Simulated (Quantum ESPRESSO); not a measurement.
Run report: Mo₂C, single-point calculation

- system: Mo₂C (3 atoms in the cell)
- method: Kohn-Sham DFT of a periodic cell, PBEsol, GBRV 1.5 PBEsol, no spin polarisation (Quantum ESPRESSO 7.5)

The structure derives from a Materials Project entry.

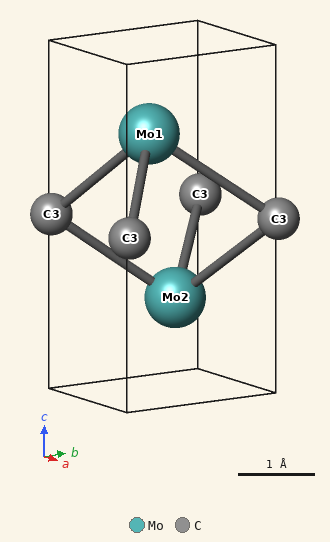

Figure 1. The structure (ball-and-stick view of the cell of the calculation, seen slightly off an axis; atoms are numbered from 1 in the order of the input). An atom can appear more than once, as a periodic image. Near neighbours in the periodic cell (some may lie outside the picture): Mo has 3 C at 2.11 to 2.18 Å; C has 6 Mo at 2.11 to 2.18 Å.

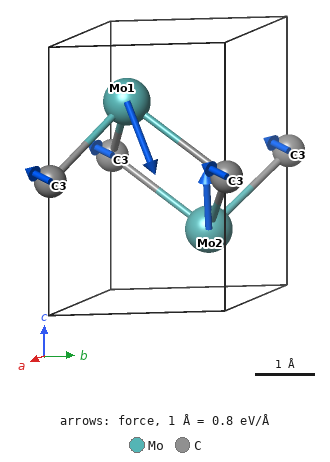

Figure 2. Forces on the atoms as blue arrows (ball-and-stick view of the cell of the calculation, seen slightly off an axis; atoms are numbered from 1 in the order of the input). The largest act on Mo1 (1.08 eV/Å); Mo2 (0.89 eV/Å); C3 (0.50 eV/Å). The geometry is not a stationary point of this energy.

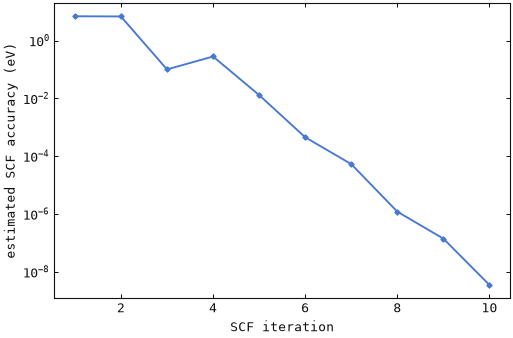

Figure 3. Convergence of the self-consistent field: estimated SCF accuracy against the iteration. The field takes 10 iterations in all.

The input that produced these results follows, with the program's output.

Input:
```
&CONTROL
  calculation = 'scf'
  prefix = 'pwscf'
  outdir = './tmp'
  pseudo_dir = './pseudo'
  tprnfor = .true.
  tstress = .true.
  disk_io = 'nowf'
/
&SYSTEM
  ibrav = 0
  nat = 3
  ntyp = 2
  ecutwfc = 45
  ecutrho = 360
  nbnd = 24
  occupations = 'smearing'
  smearing = 'fd'
  degauss = 0.00367493
/
&ELECTRONS
  conv_thr = 6d-10
  electron_maxstep = 120
  mixing_beta = 0.5
/
ATOMIC_SPECIES
Mo    95.9500 mo_pbesol_v1.uspp.F.UPF
C     12.0110 c_pbesol_v1.2.uspp.F.UPF
CELL_PARAMETERS angstrom
   3.0560497016    0.0000000000    0.0000000000
  -1.5280248508    2.6466166768    0.0000000000
   0.0000000000    0.0000000000    4.6389568500
ATOMIC_POSITIONS crystal
Mo     0.6639870000    0.3257020000    0.7590580000
Mo     0.3336590000    0.6743010000    0.2460600000
C      0.0101580000    0.0132040000    0.5004870000
K_POINTS automatic
10 10 6 0 0 0
```

Command:
```bash
OMP_NUM_THREADS=1 mpirun -n 2 pw.x -nk 2 -in pw.in > pw.out
```

The program's output:
```
This program is part of the open-source Quantum ESPRESSO suite
     for quantum simulation of materials; please cite
         "P. Giannozzi et al., J. Phys.:Condens. Matter 21 395502 (2009);
         "P. Giannozzi et al., J. Phys.:Condens. Matter 29 465901 (2017);
         "P. Giannozzi et al., J. Chem. Phys. 152 154105 (2020);
          URL
     in publications or presentations arising from this work. More details at

     K-points division:     npool     =       2
     Subspace diagonalization in iterative solution of the eigenvalue problem:
     a serial algorithm will be used

     G-vector sticks info
     --------------------
     sticks:   dense  smooth     PW     G-vecs:    dense   smooth      PW
     Sum         835     421    121                29195    10393    1761

     Using Slab Decomposition

     bravais-lattice index     =            0
     lattice parameter (alat)  =       5.7751  a.u.
     unit-cell volume          =     253.2027 (a.u.)^3
     number of atoms/cell      =            3
     number of atomic types    =            2
     number of electrons       =        32.00
     number of Kohn-Sham states=           24
     kinetic-energy cutoff     =      45.0000  Ry
     charge density cutoff     =     360.0000  Ry
     scf convergence threshold =      6.0E-10
     mixing beta               =       0.5000
     number of iterations used =            8  plain     mixing
     Exchange-correlation= SLA  PW   PSX  PSC
                           (   1   4  10   8   0   0   0)

     celldm(1)=   5.775097  celldm(2)=   0.000000  celldm(3)=   0.000000
     celldm(4)=   0.000000  celldm(5)=   0.000000  celldm(6)=   0.000000

     crystal axes: (cart. coord. in units of alat)
               a(1) = (   1.000000   0.000000   0.000000 )
               a(2) = (  -0.500000   0.866025   0.000000 )
               a(3) = (   0.000000   0.000000   1.517959 )

     reciprocal axes: (cart. coord. in units 2 pi/alat)
               b(1) = (  1.000000  0.577350 -0.000000 )
               b(2) = (  0.000000  1.154701  0.000000 )
               b(3) = (  0.000000 -0.000000  0.658780 )

     PseudoPot. # 1 for Mo read from file:
     mo_pbesol_v1.uspp.F.UPF
     Pseudo is Ultrasoft + core correction, Zval = 14.0
     Generated by new atomic code, or converted to UPF format
     Using radial grid of  889 points,  6 beta functions with:
                l(1) =   0
                l(2) =   0
                l(3) =   1
                l(4) =   1
                l(5) =   2
                l(6) =   2
     Q(r) pseudized with  6 coefficients,  rinner =    1.000   1.000   1.000
                                                       1.000   1.000

     PseudoPot. # 2 for C  read from file:
     c_pbesol_v1.2.uspp.F.UPF
     Pseudo is Ultrasoft + core correction, Zval =  4.0
     Generated by new atomic code, or converted to UPF format
     Using radial grid of  721 points,  4 beta functions with:
                l(1) =   0
                l(2) =   0
                l(3) =   1
                l(4) =   1
     Q(r) pseudized with  8 coefficients,  rinner =    1.100   1.100   1.100

     atomic species   valence    mass     pseudopotential
     Mo               14.00    95.95000     Mo( 1.00)
     C                 4.00    12.01100     C ( 1.00)

     No symmetry found

   Cartesian axes

     site n.     atom                  positions (alat units)
         1        Mo     tau(   1) = (   0.5011360   0.2820662   1.1522186  )
         2        Mo     tau(   2) = (  -0.0034915   0.5839618   0.3735089  )
         3        C      tau(   3) = (   0.0035560   0.0114350   0.7597185  )

     number of k points=   304  Fermi-Dirac smearing, width (Ry)=  0.0037

     Number of k-points >= 100: set verbosity='high' to print them.

     Dense  grid:    29195 G-vectors     FFT dimensions: (  36,  36,  54)

     Smooth grid:    10393 G-vectors     FFT dimensions: (  25,  25,  40)

     Initial potential from superposition of free atoms

     starting charge      31.9980, renormalised to      32.0000
     Starting wfcs are   30 randomized atomic wfcs

     Self-consistent Calculation

     iteration #  1     ecut=    45.00 Ry     beta= 0.50
     Davidson diagonalization with overlap
     ethr =  1.00E-02,  avg # of iterations =  2.8

     negative rho (up, down):  2.173E-06 0.000E+00

     total energy              =    -289.96776638 Ry
     estimated scf accuracy    <       0.50413946 Ry

     iteration #  2     ecut=    45.00 Ry     beta= 0.50
     Davidson diagonalization with overlap
     ethr =  1.58E-03,  avg # of iterations =  2.1

     total energy              =    -290.09011444 Ry
     estimated scf accuracy    <       0.50204843 Ry

     iteration #  3     ecut=    45.00 Ry     beta= 0.50
     Davidson diagonalization with overlap
     ethr =  1.57E-03,  avg # of iterations =  1.7

     total energy              =    -290.17705730 Ry
     estimated scf accuracy    <       0.00751714 Ry

     iteration #  4     ecut=    45.00 Ry     beta= 0.50
     Davidson diagonalization with overlap
     ethr =  2.35E-05,  avg # of iterations =  3.0

     total energy              =    -290.17724542 Ry
     estimated scf accuracy    <       0.02057316 Ry

     iteration #  5     ecut=    45.00 Ry     beta= 0.50
     Davidson diagonalization with overlap
     ethr =  2.35E-05,  avg # of iterations =  1.2

     total energy              =    -290.17939348 Ry
     estimated scf accuracy    <       0.00092465 Ry

     iteration #  6     ecut=    45.00 Ry     beta= 0.50
     Davidson diagonalization with overlap
     ethr =  2.89E-06,  avg # of iterations =  1.8

     total energy              =    -290.17945240 Ry
     estimated scf accuracy    <       0.00003297 Ry

     iteration #  7     ecut=    45.00 Ry     beta= 0.50
     Davidson diagonalization with overlap
     ethr =  1.03E-07,  avg # of iterations =  2.0

     total energy              =    -290.17946242 Ry
     estimated scf accuracy    <       0.00000392 Ry

     iteration #  8     ecut=    45.00 Ry     beta= 0.50
     Davidson diagonalization with overlap
     ethr =  1.23E-08,  avg # of iterations =  1.5

     total energy              =    -290.17946300 Ry
     estimated scf accuracy    <       0.00000009 Ry

     iteration #  9     ecut=    45.00 Ry     beta= 0.50
     Davidson diagonalization with overlap
     ethr =  2.91E-10,  avg # of iterations =  3.0

     total energy              =    -290.17946305 Ry
     estimated scf accuracy    <       0.00000001 Ry

     iteration # 10     ecut=    45.00 Ry     beta= 0.50
     Davidson diagonalization with overlap
     ethr =  3.91E-11,  avg # of iterations =  2.0

     End of self-consistent calculation

     Number of k-points >= 100: set verbosity='high' to print the bands.

     the Fermi energy is    19.9439 ev

!    total energy              =    -290.17946305 Ry
     estimated scf accuracy    <          2.6E-10 Ry
     smearing contrib. (-TS)   =      -0.00109067 Ry
     internal energy E=F+TS    =    -290.17837238 Ry

     The total energy is F=E-TS. E is the sum of the following terms:
     one-electron contribution =     -38.83507931 Ry
     hartree contribution      =      38.88765451 Ry
     xc contribution           =     -42.02540499 Ry
     ewald contribution        =    -248.20554259 Ry

     convergence has been achieved in  10 iterations

     Forces acting on atoms (cartesian axes, Ry/au):

     atom    1 type  1   force =     0.00116816    0.01657084   -0.03850645
     atom    2 type  1   force =     0.00670502    0.00078288    0.03377286
     atom    3 type  2   force =    -0.00787317   -0.01735373    0.00473359

     Total force =     0.057710     Total SCF correction =     0.000017

     Computing stress (Cartesian axis) and pressure

          total   stress  (Ry/bohr**3)                   (kbar)     P=      -86.12
  -0.00062491  -0.00001075  -0.00002810          -91.93       -1.58       -4.13
  -0.00001075  -0.00067011   0.00007527           -1.58      -98.58       11.07
  -0.00002810   0.00007527  -0.00046123           -4.13       11.07      -67.85

=------------------------------------------------------------------------------=
   JOB DONE.
=------------------------------------------------------------------------------=
```

Summary:

| quantity | value |
| --- | --- |
| outcome | converged |
| space group (tolerance 0.01 Å) | P1 (1) |
| electrons treated | 32 |
| free energy | −3948.0927 eV |
| Fermi energy | 19.944 eV |
| gap on the k-point mesh | none (metallic) |
| pressure | −8.61 GPa |
| largest force (length of the vector) | 1.078 eV/Å |
| hardware | 2 threads of Intel Xeon (Granite Rapids), 128 GiB of memory available, shared host |
| wall time | 32 s (CPU time 62 s) |
| peak memory | 0.36 GiB |

Remarks:

Notes on the run: negative rho. The cell is under a tension of 8.6 GPa at this level, so it is not at its volume of zero pressure.
